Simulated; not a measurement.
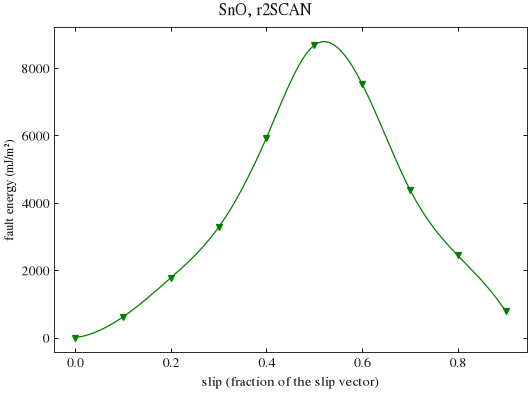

The picture above shows the fault energy against slip for SnO, space group P4/nmm (No. 129).

Structure:
```
CELL_PARAMETERS angstrom
0.00000 -4.93646 0.00000
0.00000 0.00000 -3.80668
11.42790 0.00000 0.00000
ATOMIC_POSITIONS crystal
Sn 0.76763 0.62500 0.91665
Sn 0.76763 0.62500 0.24998
Sn 0.76763 0.62500 0.58332
Sn 0.23237 0.12500 0.08332
Sn 0.23237 0.12500 0.41665
Sn 0.23237 0.12500 0.74998
O 0.00013 0.12500 0.91665
O 0.00013 0.12500 0.24998
O 0.00013 0.12500 0.58332
O 0.99987 0.62500 0.08332
O 0.99987 0.62500 0.41665
O 0.99987 0.62500 0.74998
```

Computed with an electronic-structure code: rigid slide of a crystal across a plane by tilting cell vector c, one fault a cell, unrelaxed, by plane-wave density functional theory with PAW datasets, free energies less that of the undisturbed cell; scalar-relativistic. Level: r2SCAN, no spin polarisation.

- wave cutoff: 500 eV
- k mesh: 7×9×3
- occupations: Gaussian
- smearing width: 0.03 eV
- k shift: (0, 0, 0) (mesh steps)
- start: relaxed
- height of the cut: 0 (fraction of cell vector c)
- slip vector: (1, -1) (multiples of cell vectors a and b)

Q: How high is the barrier to slip, and is there a metastable fault?

A: The highest fault energy among the points, a lower bound to the barrier to rigid slip along this vector, is 8680 mJ/m² at slip 0.5; no local minimum, hence no metastable fault, shows among the points.

Q: What does the calculation give for the spacing at cut?

A: 1.91 Å.

Limits of the calculation: atoms far too close at some points of the scan; gap closes along the scan on a mesh chosen for the insulator; narrow smearing for a metal; odd k mesh can miss points on the zone edge.

Time and hardware: 10 of the runs behind this (r2SCAN single point; inputs of 12 atoms) needed 13 to 33 s of wall time each (median 26 s), on 2 threads of AMD EPYC 9R45 (Zen 5). Launch command: `dft run input.yaml --threads 2 --pin off --max-ram 5120MiB --backend cpu --events-out ev --progress --plain --runs-dir out`. The hosts were shared, so the times are rough. The program was a development build.
